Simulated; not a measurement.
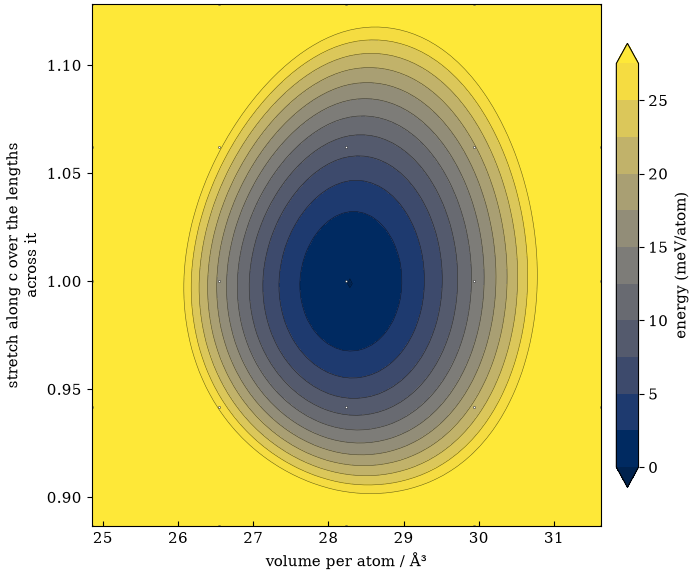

InSb (Imm2, No. 44; 2 atoms in the cell). The energy is mapped over volume and the cell's shape. First axis: volume per atom. Second axis: stretch along c over the lengths across it, relative to the relaxed cell. Nothing is relaxed (fractional coordinates fixed). The scan uses a 5 × 5 grid. Points are written as (first, second). Energies are in meV/atom, from the lowest grid point. Theory: DFT PBE, scalar-relativistic, plane waves, PAW. Settings: cutoff 420 eV, k-mesh 18×18×18, gaussian smearing 0.15 eV, no spin polarisation.

In the figure: filled contours, dots at the grid points, one colour for all values above the top of the scale. Between grid points the surface is interpolated.

> Where is the minimum, and how stiff is the well along each coordinate?

The interpolated minimum is at volume per atom ≈ 28.24 Å³, the second coordinate ≈ 0.998. The curvatures there are about 0.02 eV/(Å³)² and 9.4 eV, with a cross term of about −0.01 eV/Å³ (per cell of 2 atoms). Round the minimum the two coordinates are nearly uncoupled.

PAW datasets: the set soft_1.

Timing: the run behind this (2 atoms in its input) took 29 min of wall time on 2 threads of Arm Neoverse N1. Command: `dft run input.yaml --threads 2 --pin off --max-ram 4096MiB --backend cpu --events-out ev --progress --plain --runs-dir out`. The host was shared with other jobs. The program was a development build.
